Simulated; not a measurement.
Start from this file.

```
CELL_PARAMETERS angstrom
4.69229 0.00000 0.00000
0.00000 4.69229 0.00000
0.00000 0.00000 6.10503
ATOMIC_POSITIONS crystal
Te 0.00000 0.00000 0.50000
Pb 0.00000 0.00000 0.00000
Te 0.50000 0.50000 0.00000
Pb 0.50000 0.50000 0.50000
```

Question: What would you see if this were drawn?

Answer: The formula is TePb. Space group: I4/mmm (No. 139). Lattice: body-centred tetragonal. In the cell are 2 Te, 2 Pb, which makes 2 formula units. Around each Te lie six Pb in a distorted octahedral arrangement at 3.05 to 3.32 Å. Pb is surrounded by six Te in a distorted octahedral arrangement at 3.05 to 3.32 Å. The bonds build a three-dimensional framework.

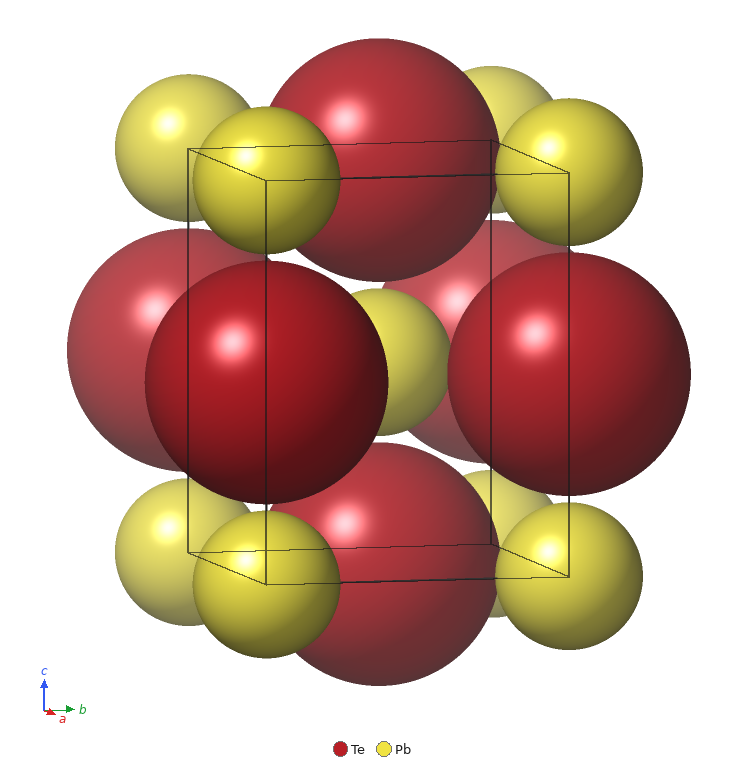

Space-filling representation of a periodic structure, projected slightly off an axis. The edges of the conventional unit cell are marked. Colours: tellurium red, lead yellow.

The initial geometry was a structure as deposited in the Crystallography Open Database. The cell was then strained or its atoms displaced on purpose. A calculation with the program used it as input.

The PBE single point behind this (2 atoms in its input) took 5.3 s of wall time on one thread of Arm Neoverse V1, with a peak memory of 0.37 GiB. Command: `dft run input.yaml --threads 1 --pin off --max-ram 2560MiB --backend cpu --events-out ev --progress --plain --runs-dir out`. The host was shared, so the time is rough. The program was a development build.
